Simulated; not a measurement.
# AlGaP2: relaxation and set-up runs

Aim: relax AlGaP2, then run the references that a scan would need.

Program: an electronic-structure code. Level of theory: DFT PBE, scalar-relativistic, plane waves, PAW. These are calculated values, not measurements.

## 1. The starting structure

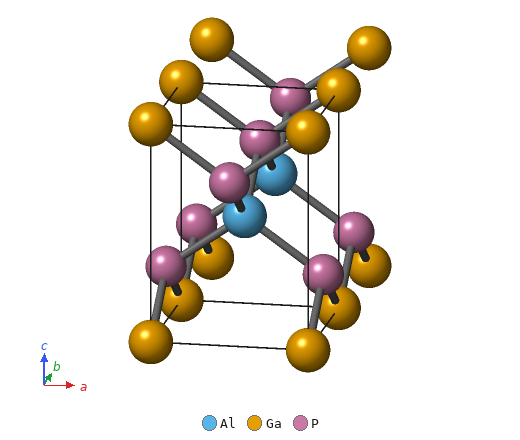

The starting structure, seen slightly off an axis (aluminium blue, gallium amber, phosphorus pink). 1×2×1 cells are drawn. Atoms on the faces are drawn again on the opposite ones.

Structure file:

```xyz
4
Lattice="3.8655 0.0000 0.0000 0.0000 3.8655 0.0000 0.0000 0.0000 5.4556" Properties=species:S:1:pos:R:3 pbc="T T T"
Al    1.9327    1.9327    2.7278
Ga    0.0000    0.0000    0.0000
P     0.0000    1.9327    1.3660
P     1.9327    0.0000    4.0896
```

The structure comes from the Materials Project (structure only).

## 2. A first look at the start

input.yaml

```yaml
crystal:
  lattice:
    - [3.86549234, 0.0, 0.0]
    - [0.0, 3.86549234, 0.0]
    - [0.0, 0.0, 5.45560781]
  atoms:
    - { symbol: Al, position: [0.5, 0.5, 0.5] }
    - { symbol: Ga, position: [0.0, 0.0, 0.0] }
    - { symbol: P, position: [0.0, 0.5, 0.2503912] }
    - { symbol: P, position: [0.5, 0.0, 0.7496088] }
basis:
  ecutwfc: 420
kpoints:
  mp_grid: { grid: [6, 6, 4] }
hamiltonian:
  xc: pbe
  pseudopotentials: { kind: paw, paw: { folder: soft_1 } }
scf:
  occupations: { method: gaussian, width: 0.1 }
output:
  forces: true
  stress: true
  eigenvalues: true
```

Started as:

```
$ dft run input.yaml --threads 1 --pin off --max-ram 3072MiB --backend cpu --events-out ev --progress --plain --runs-dir out
```

What it wrote (excerpt; [...] marks lines left out):

```text
[...]
SCF converged after 8 iterations
Free energy (F): -5833.977753 eV
[...]
E sigma→0 (E₀):  -5833.977753 eV
Fermi energy:    6.810638 eV
[...]
--- Forces (eV/Å), atoms counted from 1 ---
  atom   1  Al     0.00000000     0.00000000     0.00000000
  atom   2  Ga    -0.00000000     0.00000000     0.00000000
  atom   3  P      0.00000000     0.00000000     0.05705084
  atom   4  P      0.00000000     0.00000000    -0.05705084
[...]
--- Stress (GPa, compression-positive) ---
        2.082676       0.000000      -0.000000
        0.000000       2.082676       0.000000
       -0.000000       0.000000       2.045329
  P = ⅓ Tr σ = 2.0702 GPa (20.702 kbar)
--- Band table (eV; the first three rows and the last of 30) ---
  k-point 0: bands = ["-8.3742", "-8.2873", "-8.2873", "-8.2404", "-8.2094", "-5.9748", "-3.3233", "0.0050", "3.6146", "3.6146", "5.9550", "5.9972", "5.9972", "7.6835", "7.8554", "8.8309", "10.2206"]
[...]
```

It took 11 s on 1 thread of Intel Xeon Platinum 8259CL at 2.50GHz (Skylake/Cascade Lake), shared host; peak memory 0.41 GiB.

The probe gives pressure 2.1 GPa, largest force 0.06 eV/Å, gap on this mesh 1.63 eV. By this gap the next run takes a mesh of 8×8×6 and a smearing of 0.02 eV.

## 3. Relaxing cell and atoms

input.yaml: that of step 2 with these lines changed.

```diff
@@ -13,3 +13,3 @@
 kpoints:
-  mp_grid: { grid: [6, 6, 4] }
+  mp_grid: { grid: [8, 8, 6] }
 hamiltonian:
@@ -18,3 +18,3 @@
 scf:
-  occupations: { method: gaussian, width: 0.1 }
+  occupations: { method: gaussian, width: 0.02 }
 output:
@@ -23 +23,6 @@
   eigenvalues: true
+relax:
+  adjacent_minimum: "off"
+  f_tol: 0.005
+  max_steps: 80
+  cell: { stress_tol: 0.05 }
```

Started as:

```
$ dft run input.yaml --threads 1 --pin off --max-ram 3072MiB --backend cpu --events-out ev --progress --plain --runs-dir out
```

What it wrote:

```text
Warning: RAYON_NUM_THREADS=1 ignored (pool sized by the plan → 1); use --threads N
Engine: dft, x86_64-unknown-linux-gnu
Pseudopotentials: kind: paw
Pseudopotential: Al, paw, valence charge 3, recommended cutoff 420 eV (normal), <dir>
Pseudopotential: Ga, paw, valence charge 13, recommended cutoff 420 eV (normal), <dir>
Pseudopotential: P, paw, valence charge 5, recommended cutoff 420 eV (normal), <dir>
Functional definition: PBE
  parameter kappa = 0.804
  parameter beta = 0.06672455060314922
  exchange = pbe_x(kappa = kappa, mu = beta*pi^2/3)
  correlation = pbe_c(beta = beta)
Crystal: 4 atoms, lattice volume = 81.518 Å³
Basis set: ecut = 420 eV, 1611 PW (Γ), exchange–correlation on 54×54×80 points (8 copies of the dense FFT grid, shifted against one another)
Bands: 17, of which v1, the nominal top of the filled ones, is band 13 counted from 1 (12 counted from 0)
Symmetry: 8 space group operations
Space group: P-4m2 (ITA 115), of the structure as read, at distance tolerance 4.3e-5 Å
k-points: 60 of 384 (time reversal used)
Non-local potential: Al, projectors of the file, l = 0: 2, l = 1: 2, l = 2: 1
Non-local potential: Ga, projectors of the file, l = 0: 2, l = 1: 2, l = 2: 3, l = 3: 1
Non-local potential: P, projectors of the file, l = 0: 2, l = 1: 2, l = 2: 1
PAW form: soft (Blöchl's): semilocal exchange-correlation on the pseudo side does not see the compensation charge
PAW one-centre angular grid: Al, 110 points (default); XC on 64 Gauss nodes
PAW one-centre angular grid: Ga, 590 points (default); XC on 64 Gauss nodes
PAW one-centre angular grid: P, 110 points (default); XC on 64 Gauss nodes
Initial density: superposition of atomic densities (chi_scale 0.1, normalization cell, long waves kept (reshape's long-wave potential 0.01 eV rms))
Initial wavefunctions: pseudopotential atomic-orbital guess
Functional: x = pbe(κ = 0.804, μ = 0.2195149727645171), c = pbe(β = 0.06672455060314922)
SCF iter   1: F=—  HF=-5834.414929 eV  |F-HF|=—  |Δ(HF+E_count)|=         —  Δρ=4.71e-2  dr2=1.75e0  ethr=3.10e-3  ⟨swp⟩=7.3  Hψ=6565  notcnv=0
preconditioner: auto → none  [insulator: Δε(μ)=2.066 eV  Ē_g=12.283 eV  σ=0.020 eV  W_gap=1.00  n_scr=14 (ndim 8)  ℏωp=21.0 eV  f_vac=0.000  D(μ)=0.00/eV (n_scr^D=0)  ε∞_Penn≈3.9]
SCF iter   2: F=—  HF=-5834.013225 eV  |F-HF|=—  |Δ(HF+E_count)|=   4.02e-1  Δρ=2.05e-2  dr2=2.11e-1  ethr=3.10e-3  ⟨swp⟩=2.9  Hψ=2269  notcnv=0
SCF iter   3: F=—  HF=-5833.991236 eV  |F-HF|=—  |Δ(HF+E_count)|=   2.20e-2  Δρ=5.95e-3  dr2=2.94e-2  ethr=8.11e-4  ⟨swp⟩=2.8  Hψ=1915  notcnv=0
SCF iter   4: F=—  HF=-5833.987435 eV  |F-HF|=—  |Δ(HF+E_count)|=   3.80e-3  Δρ=2.27e-3  dr2=7.67e-3  ethr=1.13e-4  ⟨swp⟩=3.0  Hψ=2254  notcnv=0
SCF iter   5: F=—  HF=-5833.984873 eV  |F-HF|=—  |Δ(HF+E_count)|=   2.56e-3  Δρ=4.93e-4  dr2=1.28e-4  ethr=2.95e-5  ⟨swp⟩=2.8  Hψ=2210  notcnv=0
SCF iter   6: F=—  HF=-5833.984906 eV  |F-HF|=—  |Δ(HF+E_count)|=   3.32e-5  Δρ=1.35e-4  dr2=1.70e-5  ethr=4.91e-7  ⟨swp⟩=2.0  Hψ=1816  notcnv=0
SCF iter   7: F=—  HF=-5833.984871 eV  |F-HF|=—  |Δ(HF+E_count)|=   3.49e-5  Δρ=3.74e-5  dr2=7.09e-7  ethr=6.55e-8  ⟨swp⟩=2.0  Hψ=1800  notcnv=0
SCF iter   8: F=-5833.984872 eV  HF=-5833.984872 eV  |F-HF|=7.89e-9  |Δ(HF+E_count)|=   9.91e-7  Δρ=6.87e-6  dr2=6.06e-8  ethr=3.85e-10  ⟨swp⟩=7.9  Hψ=5662  notcnv=0
SCF 1 converged in 8 iterations: F = -5833.984872 eV  dr2 = 6.06e-8
relax step   1: F+E_penalty+E_count = -5833.98487215 eV  Δ(F+E_penalty+E_count) = +0.000e0 eV  max|allowed force component| = 5.538e-2 eV/Å  Δτ_max = 0.0000 Å  P = +2.062 GPa  Ω = 81.518 Å³  (8 SCF iters, dr2 threshold 1.00e-7 eV, accepted)
Crystal: 4 atoms, lattice volume = 82.998 Å³
Basis set: ecut = 420 eV, 1659 PW (Γ), exchange–correlation on 54×54×80 points (8 copies of the dense FFT grid, shifted against one another)
Initial density: handed on by an earlier stage of this run
Initial wavefunctions: those handed on with the density
iter 1 solved again at ethr=4.09e-6 eV; its pass at ethr=3.10e-3 eV (dr2=1.06e-3 eV) is discarded
SCF iter   1: F=—  HF=-5833.997087 eV  |F-HF|=—  |Δ(HF+E_count)|=         —  Δρ=9.67e-4  dr2=1.17e-3  ethr=4.09e-6  ⟨swp⟩=2.1  Hψ=7006  notcnv=0
preconditioner: auto → none  [insulator: Δε(μ)=1.651 eV  Ē_g=12.183 eV  σ=0.020 eV  W_gap=1.00  n_scr=14 (ndim 8)  ℏωp=20.8 eV  f_vac=0.000  D(μ)=0.00/eV (n_scr^D=0)  ε∞_Penn≈3.9]
SCF iter   2: F=—  HF=-5833.996814 eV  |F-HF|=—  |Δ(HF+E_count)|=   2.73e-4  Δρ=3.65e-4  dr2=1.31e-4  ethr=4.09e-6  ⟨swp⟩=2.0  Hψ=1460  notcnv=0
SCF iter   3: F=—  HF=-5833.996775 eV  |F-HF|=—  |Δ(HF+E_count)|=   3.86e-5  Δρ=1.35e-4  dr2=2.99e-5  ethr=5.04e-7  ⟨swp⟩=2.9  Hψ=1756  notcnv=0
SCF iter   4: F=—  HF=-5833.996773 eV  |F-HF|=—  |Δ(HF+E_count)|=   2.48e-6  Δρ=5.18e-5  dr2=5.43e-6  ethr=1.15e-7  ⟨swp⟩=2.0  Hψ=1799  notcnv=0
SCF iter   5: F=-5833.996773 eV  HF=-5833.996772 eV  |F-HF|=1.95e-7  |Δ(HF+E_count)|=   6.53e-7  Δρ=1.73e-5  dr2=1.69e-7  ethr=1.54e-9  ⟨swp⟩=5.2  Hψ=5707  notcnv=0
SCF 2 converged in 5 iterations: F = -5833.996773 eV  dr2 = 1.69e-7
relax step   2: F+E_penalty+E_count = -5833.99677252 eV  Δ(F+E_penalty+E_count) = -1.190e-2 eV  max|allowed force component| = 1.263e-2 eV/Å  Δτ_max = 0.0034 Å  P = +0.529 GPa  Ω = 82.998 Å³  energy of the carried Pulay correction = -1.952e-4 eV  (5 SCF iters, dr2 threshold 4.00e-7 eV, accepted)
Crystal: 4 atoms, lattice volume = 83.522 Å³
iter 1 solved again at ethr=5.21e-7 eV; its pass at ethr=3.10e-3 eV (dr2=1.35e-4 eV) is discarded
SCF iter   1: F=—  HF=-5833.997685 eV  |F-HF|=—  |Δ(HF+E_count)|=         —  Δρ=3.36e-4  dr2=1.42e-4  ethr=5.21e-7  ⟨swp⟩=2.8  Hψ=6814  notcnv=0
preconditioner: auto → none  [insulator: Δε(μ)=1.665 eV  Ē_g=12.162 eV  σ=0.020 eV  W_gap=1.00  n_scr=14 (ndim 8)  ℏωp=20.7 eV  f_vac=0.000  D(μ)=0.00/eV (n_scr^D=0)  ε∞_Penn≈3.9]
SCF iter   2: F=—  HF=-5833.997614 eV  |F-HF|=—  |Δ(HF+E_count)|=   7.10e-5  Δρ=1.30e-4  dr2=1.65e-5  ethr=5.21e-7  ⟨swp⟩=2.0  Hψ=1416  notcnv=0
SCF iter   3: F=—  HF=-5833.997616 eV  |F-HF|=—  |Δ(HF+E_count)|=   1.29e-6  Δρ=4.67e-5  dr2=3.59e-6  ethr=6.34e-8  ⟨swp⟩=2.5  Hψ=1581  notcnv=0
SCF iter   4: F=—  HF=-5833.997616 eV  |F-HF|=—  |Δ(HF+E_count)|=   3.50e-8  Δρ=1.85e-5  dr2=7.26e-7  ethr=1.38e-8  ⟨swp⟩=2.0  Hψ=1796  notcnv=0
SCF iter   5: F=-5833.997616 eV  HF=-5833.997616 eV  |F-HF|=2.96e-8  |Δ(HF+E_count)|=   8.21e-8  Δρ=6.37e-6  dr2=2.35e-8  ethr=1.54e-9  ⟨swp⟩=6.4  Hψ=5029  notcnv=0
SCF 3 converged in 5 iterations: F = -5833.997616 eV  dr2 = 2.35e-8
relax step   3: F+E_penalty+E_count = -5833.99761554 eV  Δ(F+E_penalty+E_count) = -8.430e-4 eV  max|allowed force component| = 1.622e-3 eV/Å  Δτ_max = 0.0010 Å  P = +0.021 GPa  Ω = 83.522 Å³  energy of the carried Pulay correction = -2.634e-4 eV  (5 SCF iters, dr2 threshold 4.00e-7 eV, accepted)
Initial wavefunctions: pseudopotential atomic-orbital guess (no wavefunctions were taken with the density)
iter 1 solved again at ethr=5.83e-7 eV; its pass at ethr=3.10e-3 eV (dr2=1.51e-4 eV) is discarded
SCF iter   1: F=—  HF=-5833.997353 eV  |F-HF|=—  |Δ(HF+E_count)|=         —  Δρ=1.82e-4  dr2=7.26e-7  ethr=5.83e-7  ⟨swp⟩=3.9  Hψ=10061  notcnv=0
preconditioner: auto → none  [insulator: Δε(μ)=1.669 eV  Ē_g=12.163 eV  σ=0.020 eV  W_gap=1.00  n_scr=14 (ndim 8)  ℏωp=20.7 eV  f_vac=0.000  D(μ)=0.00/eV (n_scr^D=0)  ε∞_Penn≈3.9]
SCF iter   2: F=—  HF=-5833.997747 eV  |F-HF|=—  |Δ(HF+E_count)|=   3.94e-4  Δρ=9.22e-5  dr2=2.77e-7  ethr=2.79e-9  ⟨swp⟩=2.0  Hψ=1791  notcnv=0
SCF iter   3: F=—  HF=-5833.997884 eV  |F-HF|=—  |Δ(HF+E_count)|=   1.37e-4  Δρ=1.68e-5  dr2=7.73e-8  ethr=1.06e-9  ⟨swp⟩=2.0  Hψ=1797  notcnv=0
SCF iter   4: F=—  HF=-5833.997888 eV  |F-HF|=—  |Δ(HF+E_count)|=   3.96e-6  Δρ=2.91e-6  dr2=4.05e-9  ethr=2.97e-10  ⟨swp⟩=2.0  Hψ=1797  notcnv=0
SCF iter   5: F=—  HF=-5833.997888 eV  |F-HF|=—  |Δ(HF+E_count)|=   1.12e-7  Δρ=6.19e-7  dr2=2.64e-10  ethr=1.56e-11  ⟨swp⟩=2.0  Hψ=1335  notcnv=0
SCF iter   6: F=-5833.997888 eV  HF=-5833.997888 eV  |F-HF|=4.09e-11  |Δ(HF+E_count)|=   3.40e-9  Δρ=1.42e-7  dr2=1.65e-11  ethr=1.00e-12  ⟨swp⟩=6.5  Hψ=4768  notcnv=0
SCF 4 converged in 6 iterations: F = -5833.997888 eV  dr2 = 1.65e-11
relax step   4: F+E_penalty+E_count = -5833.99788808 eV  Δ(F+E_penalty+E_count) = -2.725e-4 eV  max|allowed force component| = 1.660e-3 eV/Å  Δτ_max = 0.0000 Å  P = +0.023 GPa  Ω = 83.522 Å³  stress off target by 2.81e-2 GPa  SCF on the basis re-selected at this cell (its energy is not comparable with the rows above)  (6 SCF iters)
basis re-selected at this cell: Δ(F+E_penalty+E_count) = -2.725e-4 eV, ΔP = +0.002 GPa vs the last step (what re-selecting the basis moved, of the pressure what is left beyond the Pulay correction that the steps carried, after the strain that the cell walked since its last selection, with what the two solves' SCF thresholds leave and, on support functions, any second-order correction that the steps lacked; it is no measure of the basis error at this ecutwfc). This SCF's stress stands 2.81e-2 GPa from its target on what of the cell is left free (relax.cell.stress_tol is 5.00e-2 GPa) and its largest allowed force component is 1.66e-3 eV/Å (relax.f_tol is 5.00e-3 eV/Å): within both
SCF converged after 6 iterations
Free energy (F): -5833.997888 eV
Harris-Foulkes:  -5833.997888 eV  (|F-HF|=4.09e-11)
Internal energy: -5833.997888 eV  (E = F + TS)
E sigma→0 (E₀):  -5833.997888 eV
Fermi energy:    6.564117 eV
--- Per-component energies (eV) ---
  E_band       = -68.425856
  E_kinetic    = 271.262169
  E_local      = -2070.572803  (includes V_loc(G=0)·N_el)
  E_nonlocal   = -17.695603
  E_hartree    = 1191.187085
  E_xc         = -246.469237
  E_vxc        = -206.674785  (∫ρ·V_xc dr)
  E_paw        = -3578.029702  (= ΣΔE_a)
  E_vpaw       = -427.118852  (= ΣTr[D̂ρ^β])
  E_aug_tail   = -0.000211  (compensation charges beyond the density's cutoff)
  E_ewald      = -1383.679587
  E_smearing   = -0.000000  (= −TS)
  E_closure    = -0.000000  (closes the sum)
  Σ components = -5833.997888   (vs F -5833.997888, Δ=0.00e0)
--- Forces (eV/Å), atoms counted from 1 ---
  atom   1  Al     0.00000000     0.00000000     0.00000000
  atom   2  Ga    -0.00000000     0.00000000    -0.00000000
  atom   3  P     -0.00000000     0.00000000     0.00165953
  atom   4  P     -0.00000000     0.00000000    -0.00165953
  max |Σ_I F_I| component: 3.37e-16 eV/Å
--- Stress (GPa, compression-positive) ---
        0.020861       0.000000       0.000000
        0.000000       0.020861       0.000000
        0.000000       0.000000       0.028105
  P = ⅓ Tr σ = 0.0233 GPa (0.233 kbar)
--- Band table (eV; the first three rows and the last of 60) ---
  k-point 0: bands = ["-8.6037", "-8.5239", "-8.5239", "-8.4798", "-8.4532", "-6.0810", "-3.5334", "-0.1724", "3.4164", "3.4164", "5.6843", "5.7299", "5.7299", "7.4685", "7.5405", "8.4284", "9.9411"]
  k-point 1: bands = ["-8.6048", "-8.5240", "-8.5240", "-8.4794", "-8.4532", "-5.9757", "-3.8481", "0.2573", "3.5184", "3.5184", "5.0058", "5.4685", "5.4685", "7.4180", "8.0636", "8.9370", "9.6411"]
  k-point 2: bands = ["-8.6069", "-8.5243", "-8.5243", "-8.4787", "-8.4531", "-5.6713", "-4.4795", "1.2216", "3.8137", "3.8146", "3.8146", "4.9054", "4.9054", "7.6924", "8.7532", "8.9562", "9.8395"]
  k-point 59: bands = ["-8.5794", "-8.5794", "-8.4938", "-8.4805", "-8.4566", "-3.4742", "-3.4742", "-0.4312", "0.6363", "2.3845", "2.5868", "2.7384", "2.7384", "10.2217", "10.2217", "10.7010", "11.3322"]
--- Relaxed structure (3 steps of the walk, 3 accepted, 1 SCFs on fresh bases) ---
  F+E_penalty+E_count = -5833.99788808 eV   max|allowed force component| = 1.660e-3 eV/Å   (the final SCF, on the basis selected at the relaxed cell)
  cell:  # Å, volume = 83.5216 Å³
    - [3.8961685215668282, 0.0, 1.0301780549212141e-33]
    - [0.0, 3.8961685215668282, 0.0]
    - [1.453953842815993e-33, 0.0, 5.502033895718804]
  atoms:
    - { symbol: Al, position: [0.49999999999999994, 0.49999999999999994, 0.49999999999999994] }
    - { symbol: Ga, position: [-2.1797853327770808e-34, 0.0, 1.6472184286297693e-83] }
    - { symbol: P, position: [-8.158625102679931e-34, 0.49999999999999994, 0.25120237600685613] }
    - { symbol: P, position: [0.49999999999999994, 0.0, 0.7487976239931438] }
```

Wall time 67 s (1 thread of Intel Xeon Platinum 8259CL at 2.50GHz (Skylake/Cascade Lake), shared host); peak memory 0.47 GiB.

Relaxation path:

| step | energy from step 1 (eV/cell) | largest force component (eV/Å) | pressure (GPa) | volume (Å³) |
| --- | --- | --- | --- | --- |
| 1 | 0.0000 | 0.0554 | 2.06 | 81.52 |
| 2 | -0.0119 | 0.0126 | 0.53 | 83.00 |
| 3 | -0.0127 | 0.0016 | 0.02 | 83.52 |
| 4 | -0.0130 | 0.0017 | 0.02 | 83.52 |

Step 1 is the start. Step 4 repeats the geometry before it on a plane-wave basis chosen anew for that cell, so its energy need not be comparable with the rows above.

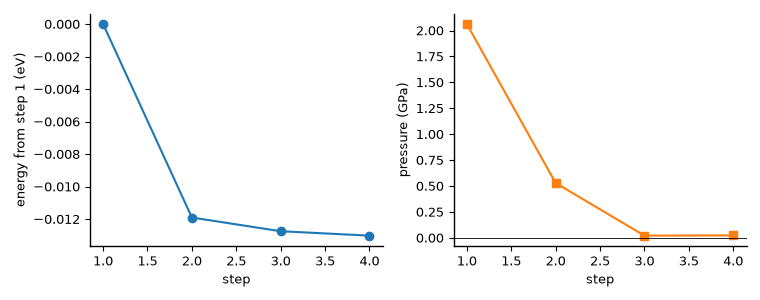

Energy and pressure along the relaxation.

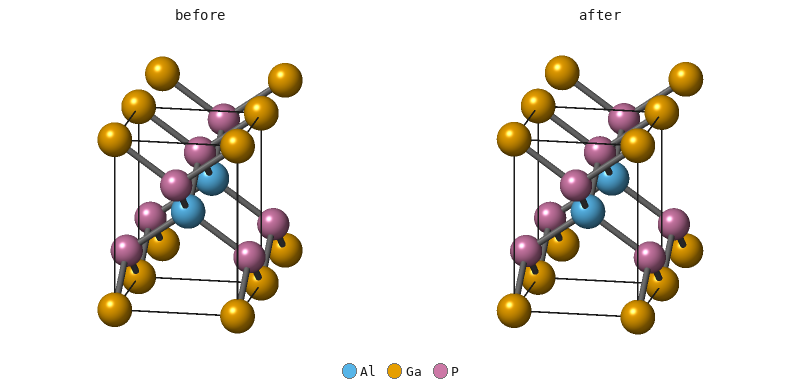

Before and after, at one scale. The change is too small to see at this scale.

|  | before | after | change |
| --- | --- | --- | --- |
| a (Å) | 3.865 | 3.896 | +0.8 % |
| b (Å) | 3.865 | 3.896 | +0.8 % |
| c (Å) | 5.456 | 5.502 | +0.9 % |
| volume (Å³/atom) | 20.38 | 20.88 | +2.5 % |
| shortest distance (Å) | 2.364 | 2.381 | +0.7 % |
| space group (0.01 Å) | P-4m2 | P-4m2 | same |

The run keeps the 8 symmetry operations of the start, so it could not have lowered the symmetry.

## 4. Changed: dispersion d3bj, dr2_threshold 1.0e-11, ecutwfc left out

input.yaml

```yaml
crystal:
  lattice:
    - [3.8961685216, 0.0, 0.0]
    - [0.0, 3.8961685216, 0.0]
    - [0.0, 0.0, 5.5020338957]
  atoms:
    - { symbol: Al, position: [0.5, 0.5, 0.5] }
    - { symbol: Ga, position: [0.0, 0.0, 0.0] }
    - { symbol: P, position: [0.0, 0.5, 0.251202376] }
    - { symbol: P, position: [0.5, 0.0, 0.748797624] }
kpoints:
  mp_grid: { grid: [8, 8, 6] }
hamiltonian:
  xc: pbe
  pseudopotentials: { kind: paw, paw: { folder: soft_1 } }
  dispersion: d3bj
scf:
  occupations: { method: gaussian, width: 0.02 }
  convergence: { dr2_threshold: 1.0e-11 }
output:
  forces: true
  eigenvalues: true
  stress: true
```

Started as:

```
$ dft run input.yaml --threads 1 --pin off --max-ram 3072MiB --backend cpu --events-out ev --progress --plain --runs-dir out
```

What it wrote (excerpt; [...] marks lines left out):

```text
Warning: RAYON_NUM_THREADS=1 ignored (pool sized by the plan → 1); use --threads N
[...]
[... 5 set-up lines as earlier in the session ...]
[...]
Crystal: 4 atoms, lattice volume = 83.522 Å³
Basis set: ecut = 420 eV, 1659 PW (Γ), exchange–correlation on 54×54×80 points (8 copies of the dense FFT grid, shifted against one another)
Bands: 17, of which v1, the nominal top of the filled ones, is band 13 counted from 1 (12 counted from 0)
[... 1 set-up line as earlier in the session ...]
Space group: P-4m2 (ITA 115), of the structure as read, at distance tolerance 4.4e-5 Å
k-points: 60 of 384 (time reversal used)
[...]
SCF iter  11: F=-5835.208863 eV  HF=-5835.208863 eV  |F-HF|=9.09e-13  |Δ(HF+E_count)|=  8.19e-12  Δρ=5.01e-8  dr2=2.17e-12  ethr=1.00e-12  ⟨swp⟩=7.8  Hψ=5934  notcnv=0
[...]
SCF converged after 11 iterations
Free energy (F): -5835.208863 eV
[...]
E sigma→0 (E₀):  -5835.208863 eV
Fermi energy:    6.564115 eV
[...]
--- Forces (eV/Å), atoms counted from 1 ---
  atom   1  Al    -0.00000000     0.00000000     0.00000000
  atom   2  Ga    -0.00000000     0.00000000     0.00000000
  atom   3  P      0.00000000     0.00000000     0.00207091
  atom   4  P      0.00000000     0.00000000    -0.00207091
[...]
--- Stress (GPa, compression-positive) ---
       -2.526552       0.000000      -0.000000
        0.000000      -2.526552       0.000000
       -0.000000       0.000000      -2.519035
  P = ⅓ Tr σ = -2.5240 GPa (-25.240 kbar)
--- Band table (eV; the first three rows and the last of 60) ---
  k-point 0: bands = ["-8.6037", "-8.5239", "-8.5239", "-8.4798", "-8.4532", "-6.0810", "-3.5334", "-0.1724", "3.4164", "3.4164", "5.6843", "5.7299", "5.7299", "7.4685", "7.5405", "8.4284", "9.9411"]
[...]
```

It took 10 s on 1 thread of Intel Xeon Platinum 8259CL at 2.50GHz (Skylake/Cascade Lake), shared host; peak memory 0.45 GiB.

```
    run     ending                                     energy change  pressure (GPa)  gap (eV)  force (eV/Å)  cycles  time
 step 3  converged                                                 0             0.0      1.67          0.00       -  67 s
variant  converged  -302.7 meV/atom (offset of the dispersion model)            -2.5      1.67          0.00      11  10 s
```

Changing the dispersion term and convergence setting moves the energy by -302.7 meV/atom, and the pressure goes from 0.0 to -2.5 GPa. The dispersion term adds attraction between atoms and pulls the pressure down.

(Part 1 of 2 ends here.)
